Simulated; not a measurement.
## Run report: HfO$_{2}$, geometry relaxation (part 1 of 2)

System: HfO$_{2}$ (6 atoms in the cell).
Method: DFT, PBE, plane waves, PAW, no spin polarisation.

The structure derives from a Materials Project entry. Some settings of this run were made unusual or wrong on purpose.

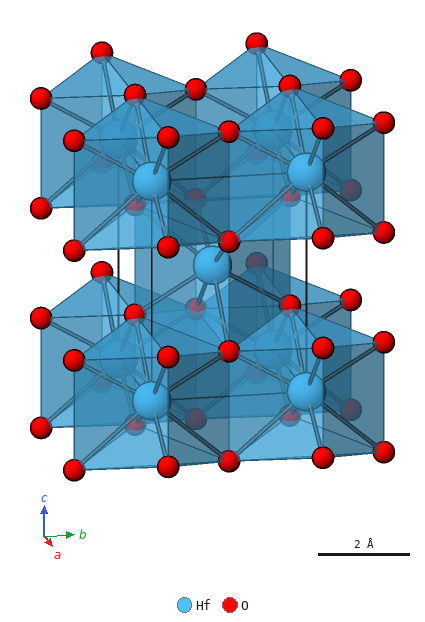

The input geometry (polyhedral view of the cell of the calculation, seen slightly off an axis; polyhedra are completed across the faces of the cell).

The input
```yaml
crystal:
  lattice:
    - [3.5076695115, 0.0, 0.0]
    - [0.0, 3.5076695115, 0.0]
    - [0.0, 0.0, 5.0594796084]
  atoms:
    - { symbol: Hf, position: [0.5, 0.5, 0.5] }
    - { symbol: Hf, position: [0.0, 0.0, 0.0] }
    - { symbol: O, position: [0.0, 0.5, 0.7044890633] }
    - { symbol: O, position: [0.5, 0.0, 0.7955109367] }
    - { symbol: O, position: [0.5, 0.0, 0.2955109367] }
    - { symbol: O, position: [0.0, 0.5, 0.2044890633] }
basis:
  ecutwfc: 420
kpoints:
  mp_grid: { grid: [6, 6, 4] }
hamiltonian:
  xc: pbe
scf:
  occupations: { method: gaussian, width: 0.02 }
  max_iter: 100
output:
  forces: true
  eigenvalues: true
  stress: true
relax:
  adjacent_minimum: "off"
  f_tol: 0.008
  max_steps: 50
  cell: { stress_tol: 0.08, p_target: 20.0 }
  max_displacement: 5.0
```

Command:
```bash
dft run input.yaml --threads 1 --pin off --max-ram 2560MiB --backend cpu --events-out ev --progress --plain --runs-dir out
```

What the program printed
```
The last accepted step is kept in [file] (removed where the run ends without a failure and the disk answers)
Engine: dft, x86_64-unknown-linux-gnu
Pseudopotentials: kind: paw
Pseudopotential: Hf, paw, valence charge 26, recommended cutoff 420 eV (normal), Hf.paw
Pseudopotential: O, paw, valence charge 6, recommended cutoff 420 eV (normal), O.paw
Functional definition: PBE
  parameter kappa = 0.804
  parameter beta = 0.06672455060314922
  exchange = pbe_x(kappa = kappa, mu = beta*pi^2/3)
  correlation = pbe_c(beta = beta)
Crystal: 6 atoms, lattice volume = 62.251 Å³
Basis set: ecut = 420 eV, 1229 PW (Γ), exchange–correlation on 48×48×72 points (8 copies of the dense FFT grid, shifted against one another)
Bands: 46, of which v1, the nominal top of the filled ones, is band 38 counted from 1 (37 counted from 0)
Symmetry: 16 space group operations
Space group: P42/nmc (ITA 137), of the structure as read, at distance tolerance 4.0e-5 Å
k-points: 30 of 144
Non-local potential: Hf, projectors of the file, l = 0: 3, l = 1: 2, l = 2: 2, l = 3: 3
Non-local potential: O, projectors of the file, l = 0: 2, l = 1: 2, l = 2: 1
PAW form: soft (Blöchl's): semilocal exchange-correlation on the pseudo side does not see the compensation charge
PAW one-centre angular grid: Hf, 590 points (default); XC on 64 Gauss nodes
PAW one-centre angular grid: O, 110 points (default); XC on 64 Gauss nodes
Initial density: superposition of atomic densities (neutral atoms: chi_scale 0, normalization atom), corrected by the library's trained network
Initial wavefunctions: pseudopotential atomic-orbital guess
Functional: x = pbe(κ = 0.804, μ = 0.2195149727645171), c = pbe(β = 0.06672455060314922)
SCF iter   1: F=—  HF=-33722.657824 eV  |F-HF|=—  |Δ(HF+E_count)|=         —  Δρ=3.83e-3  dr2=2.48e-3  ethr=1.77e-3  ⟨swp⟩=6.2  Hψ=4390  notcnv=0
preconditioner: auto → Resta (q_TF=auto, 2.821 Å⁻¹)  ε∞=5.6  [insulator: Δε(μ)=4.751 eV  Ē_g=18.578 eV  σ=0.020 eV  W_gap=1.00  n_scr=20 (ndim 8)  ℏωp=39.9 eV  f_vac=0.049  D(μ)=0.00/eV (n_scr^D=0)  ε∞_Penn≈5.6]
SCF iter   2: F=—  HF=-33722.658478 eV  |F-HF|=—  |Δ(HF+E_count)|=   6.54e-4  Δρ=2.07e-3  dr2=9.23e-4  ethr=3.26e-6  ⟨swp⟩=2.0  Hψ=2674  notcnv=0  defer=30
SCF iter   3: F=—  HF=-33722.658948 eV  |F-HF|=—  |Δ(HF+E_count)|=   4.70e-4  Δρ=5.10e-4  dr2=1.50e-4  ethr=1.21e-6  ⟨swp⟩=2.0  Hψ=2213  notcnv=0  defer=30
SCF iter   4: F=—  HF=-33722.658931 eV  |F-HF|=—  |Δ(HF+E_count)|=   1.68e-5  Δρ=1.92e-4  dr2=2.28e-5  ethr=1.97e-7  ⟨swp⟩=2.0  Hψ=2164  notcnv=0  defer=30
SCF iter   5: F=—  HF=-33722.658922 eV  |F-HF|=—  |Δ(HF+E_count)|=   9.30e-6  Δρ=9.94e-5  dr2=5.49e-6  ethr=3.00e-8  ⟨swp⟩=2.0  Hψ=2381  notcnv=0  defer=30
SCF iter   6: F=—  HF=-33722.658924 eV  |F-HF|=—  |Δ(HF+E_count)|=   2.23e-6  Δρ=3.11e-5  dr2=7.76e-7  ethr=7.23e-9  ⟨swp⟩=2.1  Hψ=2192  notcnv=0  defer=30
SCF iter   7: F=-33722.658925 eV  HF=-33722.658925 eV  |F-HF|=1.18e-7  |Δ(HF+E_count)|=   1.02e-6  Δρ=1.33e-5  dr2=6.30e-8  ethr=1.32e-10  ⟨swp⟩=7.1  Hψ=6487  notcnv=0
SCF 1 converged in 7 iterations: F = -33722.658925 eV  dr2 = 6.30e-8
  greatest PAW one-centre occupation: 0.999 electrons in one spin orbital (limit 2), on the Hf atom at site 1 (counted from 0), in its partial waves of l = 0
relax step   1: F+E_penalty+E_count = -33722.65892495 eV  Δ(F+E_penalty+E_count) = +0.000e0 eV  max|allowed force component| = 2.145e-1 eV/Å  Δτ_max = 0.0000 Å  P = +23.245 GPa  Ω = 62.251 Å³  (7 SCF iters, dr2 threshold 1.00e-7 eV, accepted)
Crystal: 6 atoms, lattice volume = 62.882 Å³
Basis set: ecut = 420 eV, 1245 PW (Γ), exchange–correlation on 48×48×72 points (8 copies of the dense FFT grid, shifted against one another)
Initial density: handed on by an earlier stage of this run
Initial wavefunctions: those handed on with the density
iter 1 solved again at ethr=3.16e-6 eV; its pass at ethr=3.10e-3 eV (dr2=2.40e-3 eV) is discarded
SCF iter   1: F=—  HF=-33722.745823 eV  |F-HF|=—  |Δ(HF+E_count)|=         —  Δρ=1.96e-3  dr2=1.83e-3  ethr=3.16e-6  ⟨swp⟩=2.1  Hψ=6126  notcnv=0
preconditioner: auto → Resta (q_TF=auto, 2.816 Å⁻¹)  ε∞=5.6  [insulator: Δε(μ)=4.686 eV  Ē_g=18.515 eV  σ=0.020 eV  W_gap=1.00  n_scr=28 (ndim 8)  ℏωp=39.7 eV  f_vac=0.060  D(μ)=0.00/eV (n_scr^D=0)  ε∞_Penn≈5.6]
SCF iter   2: F=—  HF=-33722.745451 eV  |F-HF|=—  |Δ(HF+E_count)|=   3.72e-4  Δρ=9.72e-4  dr2=5.82e-4  ethr=2.40e-6  ⟨swp⟩=2.1  Hψ=1805  notcnv=0
SCF iter   3: F=—  HF=-33722.745347 eV  |F-HF|=—  |Δ(HF+E_count)|=   1.04e-4  Δρ=4.19e-4  dr2=1.03e-4  ethr=7.66e-7  ⟨swp⟩=3.0  Hψ=2689  notcnv=0
SCF iter   4: F=—  HF=-33722.745322 eV  |F-HF|=—  |Δ(HF+E_count)|=   2.49e-5  Δρ=1.15e-4  dr2=7.94e-6  ethr=1.36e-7  ⟨swp⟩=2.0  Hψ=2520  notcnv=0
SCF iter   5: F=—  HF=-33722.745328 eV  |F-HF|=—  |Δ(HF+E_count)|=   5.82e-6  Δρ=4.93e-5  dr2=1.53e-6  ethr=1.04e-8  ⟨swp⟩=2.0  Hψ=2187  notcnv=0
SCF iter   6: F=-33722.745328 eV  HF=-33722.745327 eV  |F-HF|=1.38e-7  |Δ(HF+E_count)|=   2.79e-7  Δρ=1.92e-5  dr2=1.93e-7  ethr=7.89e-10  ⟨swp⟩=6.0  Hψ=6136  notcnv=0
SCF 2 converged in 6 iterations: F = -33722.745328 eV  dr2 = 1.93e-7
relax step   2: F+E_penalty+E_count = -33722.74532764 eV  Δ(F+E_penalty+E_count) = -8.640e-2 eV  max|allowed force component| = 1.297e-1 eV/Å  Δτ_max = 0.0079 Å  P = +19.373 GPa  Ω = 62.882 Å³  energy of the carried Pulay correction = -3.323e-3 eV  (6 SCF iters, dr2 threshold 6.00e-7 eV, accepted)
Crystal: 6 atoms, lattice volume = 62.814 Å³
iter 1 solved again at ethr=7.33e-7 eV; its pass at ethr=3.10e-3 eV (dr2=5.57e-4 eV) is discarded
SCF iter   1: F=—  HF=-33722.741656 eV  |F-HF|=—  |Δ(HF+E_count)|=         —  Δρ=1.29e-3  dr2=5.59e-4  ethr=7.33e-7  ⟨swp⟩=2.0  Hψ=5296  notcnv=0
preconditioner: auto → Resta (q_TF=auto, 2.816 Å⁻¹)  ε∞=5.6  [insulator: Δε(μ)=4.641 eV  Ē_g=18.522 eV  σ=0.020 eV  W_gap=1.00  n_scr=28 (ndim 8)  ℏωp=39.8 eV  f_vac=0.058  D(μ)=0.00/eV (n_scr^D=0)  ε∞_Penn≈5.6]
SCF iter   2: F=—  HF=-33722.741680 eV  |F-HF|=—  |Δ(HF+E_count)|=   2.46e-5  Δρ=7.48e-4  dr2=1.91e-4  ethr=7.33e-7  ⟨swp⟩=1.6  Hψ=1417  notcnv=0
SCF iter   3: F=—  HF=-33722.741688 eV  |F-HF|=—  |Δ(HF+E_count)|=   7.67e-6  Δρ=2.69e-4  dr2=3.74e-5  ethr=2.51e-7  ⟨swp⟩=2.1  Hψ=2153  notcnv=0
SCF iter   4: F=—  HF=-33722.741680 eV  |F-HF|=—  |Δ(HF+E_count)|=   8.31e-6  Δρ=4.92e-5  dr2=9.64e-7  ethr=4.92e-8  ⟨swp⟩=2.0  Hψ=2256  notcnv=0
SCF iter   5: F=-33722.741680 eV  HF=-33722.741680 eV  |F-HF|=1.71e-7  |Δ(HF+E_count)|=   2.68e-7  Δρ=2.54e-5  dr2=2.57e-7  ethr=7.89e-10  ⟨swp⟩=5.6  Hψ=5814  notcnv=0
SCF 3 converged in 5 iterations: F = -33722.741680 eV  dr2 = 2.57e-7
relax step   3: F+E_penalty+E_count = -33722.74168011 eV  Δ(F+E_penalty+E_count) = +3.648e-3 eV  max|allowed force component| = 7.973e-2 eV/Å  Δτ_max = 0.0100 Å  P = +19.260 GPa  Ω = 62.814 Å³  energy of the carried Pulay correction = -2.969e-3 eV  (5 SCF iters, dr2 threshold 6.00e-7 eV, accepted)
Crystal: 6 atoms, lattice volume = 62.425 Å³
iter 1 solved again at ethr=6.04e-6 eV; its pass at ethr=3.10e-3 eV (dr2=4.59e-3 eV) is discarded
SCF iter   1: F=—  HF=-33722.700732 eV  |F-HF|=—  |Δ(HF+E_count)|=         —  Δρ=3.56e-3  dr2=4.57e-3  ethr=6.04e-6  ⟨swp⟩=2.2  Hψ=6244  notcnv=0
preconditioner: auto → Resta (q_TF=auto, 2.819 Å⁻¹)  ε∞=5.6  [insulator: Δε(μ)=4.553 eV  Ē_g=18.536 eV  σ=0.020 eV  W_gap=1.00  n_scr=28 (ndim 8)  ℏωp=39.9 eV  f_vac=0.058  D(μ)=0.00/eV (n_scr^D=0)  ε∞_Penn≈5.6]
SCF iter   2: F=—  HF=-33722.700422 eV  |F-HF|=—  |Δ(HF+E_count)|=   3.10e-4  Δρ=2.03e-3  dr2=1.44e-3  ethr=6.02e-6  ⟨swp⟩=2.0  Hψ=1497  notcnv=0
SCF iter   3: F=—  HF=-33722.700474 eV  |F-HF|=—  |Δ(HF+E_count)|=   5.21e-5  Δρ=8.28e-4  dr2=3.53e-4  ethr=1.89e-6  ⟨swp⟩=2.6  Hψ=2264  notcnv=0
SCF iter   4: F=—  HF=-33722.700388 eV  |F-HF|=—  |Δ(HF+E_count)|=   8.63e-5  Δρ=1.41e-4  dr2=1.10e-5  ethr=4.64e-7  ⟨swp⟩=2.0  Hψ=2253  notcnv=0
SCF iter   5: F=—  HF=-33722.700388 eV  |F-HF|=—  |Δ(HF+E_count)|=   1.50e-7  Δρ=8.91e-5  dr2=4.05e-6  ethr=1.45e-8  ⟨swp⟩=2.5  Hψ=2655  notcnv=0
SCF iter   6: F=-33722.700392 eV  HF=-33722.700392 eV  |F-HF|=4.57e-7  |Δ(HF+E_count)|=   3.87e-6  Δρ=2.45e-5  dr2=4.18e-7  ethr=7.89e-10  ⟨swp⟩=3.6  Hψ=5723  notcnv=0
SCF 4 converged in 6 iterations: F = -33722.700392 eV  dr2 = 4.18e-7
  greatest PAW one-centre occupation: 0.999 electrons in one spin orbital (limit 2), on the Hf atom at site 1 (counted from 0), in its partial waves of l = 3
relax step   4: F+E_penalty+E_count = -33722.70039246 eV  Δ(F+E_penalty+E_count) = +4.129e-2 eV  max|allowed force component| = 1.074e-2 eV/Å  Δτ_max = 0.0256 Å  P = +20.094 GPa  Ω = 62.425 Å³  energy of the carried Pulay correction = -9.201e-4 eV  (6 SCF iters, dr2 threshold 6.00e-7 eV, accepted)
Crystal: 6 atoms, lattice volume = 62.431 Å³
iter 1 solved again at ethr=1.71e-8 eV; its pass at ethr=3.10e-3 eV (dr2=1.30e-5 eV) is discarded
SCF iter   1: F=—  HF=-33722.701314 eV  |F-HF|=—  |Δ(HF+E_count)|=         —  Δρ=2.56e-4  dr2=1.41e-5  ethr=1.71e-8  ⟨swp⟩=3.0  Hψ=6510  notcnv=0
preconditioner: auto → Resta (q_TF=auto, 2.819 Å⁻¹)  ε∞=5.6  [insulator: Δε(μ)=4.535 eV  Ē_g=18.534 eV  σ=0.020 eV  W_gap=1.00  n_scr=28 (ndim 8)  ℏωp=39.9 eV  f_vac=0.059  D(μ)=0.00/eV (n_scr^D=0)  ε∞_Penn≈5.6]
SCF iter   2: F=—  HF=-33722.701290 eV  |F-HF|=—  |Δ(HF+E_count)|=   2.36e-5  Δρ=1.43e-4  dr2=5.05e-6  ethr=1.71e-8  ⟨swp⟩=1.0  Hψ=1380  notcnv=0
SCF iter   3: F=-33722.701291 eV  HF=-33722.701292 eV  |F-HF|=4.26e-7  |Δ(HF+E_count)|=   1.62e-6  Δρ=3.08e-5  dr2=5.32e-7  ethr=7.89e-10  ⟨swp⟩=3.3  Hψ=5896  notcnv=0
SCF 5 converged in 3 iterations: F = -33722.701291 eV  dr2 = 5.32e-7
relax step   5: F+E_penalty+E_count = -33722.70129116 eV  Δ(F+E_penalty+E_count) = -8.987e-4 eV  max|allowed force component| = 7.958e-4 eV/Å  Δτ_max = 0.0015 Å  P = +20.019 GPa  Ω = 62.431 Å³  energy of the carried Pulay correction = -9.528e-4 eV  (3 SCF iters, dr2 threshold 6.00e-7 eV, accepted)
Crystal: 6 atoms, lattice volume = 62.434 Å³
iter 1 solved again at ethr=2.70e-9 eV; its pass at ethr=3.10e-3 eV (dr2=2.05e-6 eV) is discarded
SCF iter   1: F=—  HF=-33722.701687 eV  |F-HF|=—  |Δ(HF+E_count)|=         —  Δρ=7.07e-5  dr2=2.06e-6  ethr=2.70e-9  ⟨swp⟩=3.0  Hψ=6601  notcnv=0
preconditioner: auto → Resta (q_TF=auto, 2.819 Å⁻¹)  ε∞=5.6  [insulator: Δε(μ)=4.534 eV  Ē_g=18.533 eV  σ=0.020 eV  W_gap=1.00  n_scr=28 (ndim 8)  ℏωp=39.9 eV  f_vac=0.059  D(μ)=0.00/eV (n_scr^D=0)  ε∞_Penn≈5.6]
SCF iter   2: F=—  HF=-33722.701660 eV  |F-HF|=—  |Δ(HF+E_count)|=   2.71e-5  Δρ=3.90e-5  dr2=5.68e-7  ethr=2.70e-9  ⟨swp⟩=2.0  Hψ=2145  notcnv=0
SCF iter   3: F=—  HF=-33722.701660 eV  |F-HF|=—  |Δ(HF+E_count)|=   3.07e-8  Δρ=1.68e-5  dr2=1.39e-7  ethr=7.47e-10  ⟨swp⟩=3.0  Hψ=2935  notcnv=0
SCF iter   4: F=-33722.701660 eV  HF=-33722.701660 eV  |F-HF|=3.69e-9  |Δ(HF+E_count)|=   2.47e-8  Δρ=4.03e-6  dr2=6.02e-9  ethr=2.85e-11  ⟨swp⟩=3.1  Hψ=6034  notcnv=0
SCF 6 converged in 4 iterations: F = -33722.701660 eV  dr2 = 6.02e-9
relax step   6: F+E_penalty+E_count = -33722.70166039 eV  Δ(F+E_penalty+E_count) = -3.692e-4 eV  max|allowed force component| = 8.936e-4 eV/Å  Δτ_max = 0.0003 Å  P = +19.989 GPa  Ω = 62.434 Å³  energy of the carried Pulay correction = -9.687e-4 eV  (4 SCF iters, dr2 threshold 2.16e-8 eV, accepted)
Initial wavefunctions: pseudopotential atomic-orbital guess (no wavefunctions were taken with the density)
iter 1 solved again at ethr=3.23e-8 eV; its pass at ethr=3.10e-3 eV (dr2=2.45e-5 eV) is discarded
SCF iter   1: F=—  HF=-33722.702791 eV  |F-HF|=—  |Δ(HF+E_count)|=         —  Δρ=1.22e-4  dr2=4.58e-7  ethr=3.23e-8  ⟨swp⟩=3.7  Hψ=8536  notcnv=0
SCF iter   2: F=—  HF=-33722.702817 eV  |F-HF|=—  |Δ(HF+E_count)|=   2.54e-5  Δρ=6.26e-5  dr2=1.37e-7  ethr=6.02e-10  ⟨swp⟩=2.1  Hψ=2409  notcnv=0
SCF iter   3: F=—  HF=-33722.702834 eV  |F-HF|=—  |Δ(HF+E_count)|=   1.76e-5  Δρ=1.26e-5  dr2=1.29e-8  ethr=1.80e-10  ⟨swp⟩=2.0  Hψ=2205  notcnv=0
SCF iter   4: F=—  HF=-33722.702835 eV  |F-HF|=—  |Δ(HF+E_count)|=   5.66e-7  Δρ=1.32e-6  dr2=3.21e-10  ethr=1.70e-11  ⟨swp⟩=2.1  Hψ=2504  notcnv=0
SCF iter   5: F=-33722.702835 eV  HF=-33722.702835 eV  |F-HF|=1.83e-9  |Δ(HF+E_count)|=   2.80e-9  Δρ=8.22e-7  dr2=1.33e-10  ethr=1.00e-12  ⟨swp⟩=5.0  Hψ=5528  notcnv=0
SCF 7 converged in 5 iterations: F = -33722.702835 eV  dr2 = 1.33e-10
relax step   7: F+E_penalty+E_count = -33722.70283494 eV  Δ(F+E_penalty+E_count) = -1.175e-3 eV  max|allowed force component| = 6.858e-4 eV/Å  Δτ_max = 0.0000 Å  P = +20.044 GPa  Ω = 62.434 Å³  stress off target by 6.73e-2 GPa  SCF on the basis re-selected at this cell (its energy is not comparable with the rows above)  (5 SCF iters)
```

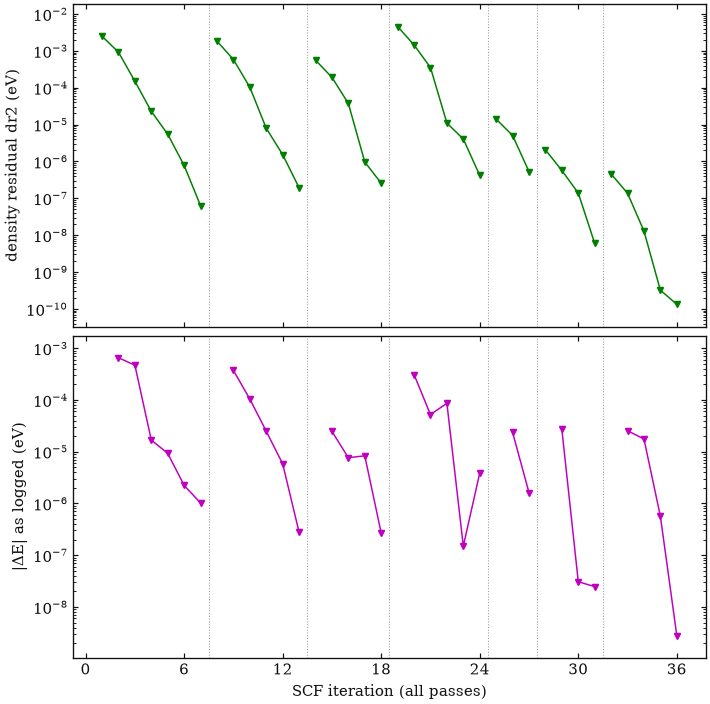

Convergence of the self-consistent field: density residual dr2 and size of the energy change against the SCF iteration. The dotted lines part the SCF passes of the relaxation: geometry steps, rejected trials and re-solves on a re-selected basis. The 7 passes take 3 to 7 iterations each, 36 in all.

The run behind this (6 atoms in its input) took 18 s (wall time) on one thread of Intel Xeon 6975P-C (Granite Rapids), with a peak memory of 0.43 GiB. The host was shared, and the program was a development build.
